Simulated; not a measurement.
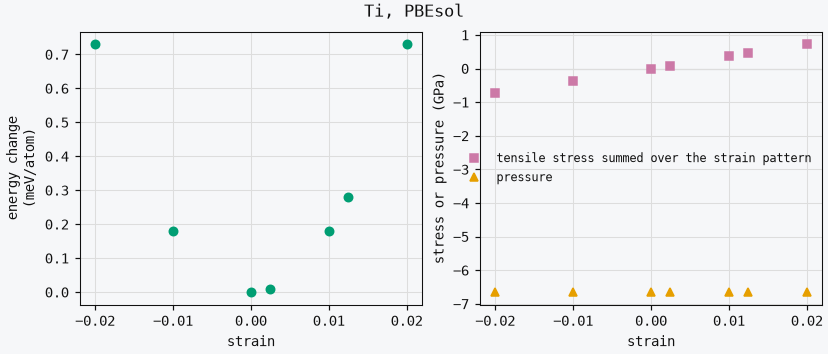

The figure shows the energy change, tensile stress summed over the strain pattern and pressure against strain for Ti, space group Im-3m (No. 229).

Structure:
```yaml
crystal:
  lattice:
    - [-1.64100, 1.64100, 1.64100]
    - [1.64100, -1.64100, 1.64100]
    - [1.64100, 1.64100, -1.64100]
  atoms:
    - { symbol: Ti, position: [0.00000, 0.00000, 0.00000] }
```

Calculation: homogeneous strain of a crystal along one Voigt pattern with engineering shear, fractional coordinates fixed, by plane-wave density functional theory with PAW datasets, free energies less that of the undisturbed cell, pressure positive in compression; scalar-relativistic. Level: PBEsol, no spin polarisation.

wave cutoff 420 eV; k mesh 20×20×20; occupations Gaussian; smearing width 0.15 eV; k shift (0, 0, 0) (mesh steps); start as given; strain pattern (0, 0, 0, 0, 1, 0) (xx yy zz yz xz xy with engineering shear).

The points at strain −0.015, −0.005, 0.01 and 0.02 follow from computed ones by symmetry.

The points at strain −0.0150, −0.0050, 0.0050, 0.0075, 0.0150 and 0.0175 are left out of the plot. What values does the calculation give there?

| strain | energy change (meV/atom) | tensile stress summed over the strain pattern (GPa) | pressure (GPa) |
| --- | --- | --- | --- |
| −0.0150 | 0.41 | −0.543 | −6.647 |
| −0.0050 | 0.05 | −0.181 | −6.651 |
| 0.0050 | 0.05 | 0.181 | −6.651 |
| 0.0075 | 0.10 | 0.272 | −6.650 |
| 0.0150 | 0.41 | 0.543 | −6.647 |
| 0.0175 | 0.56 | 0.634 | −6.645 |

Keep in mind: reference crystal is not relaxed.

Timing: 7 of the runs behind this (PBEsol single point) needed 5.2 to 16 s of wall time each (median 11 s), on one thread of Arm Neoverse V1 or Intel Xeon Platinum 8259CL (Skylake/Cascade Lake). Launch command: `dft run input.yaml --threads 1 --pin off --max-ram 2560MiB --backend cpu --events-out ev --progress --plain --runs-dir out`. The hosts were shared, and the program was a development build.
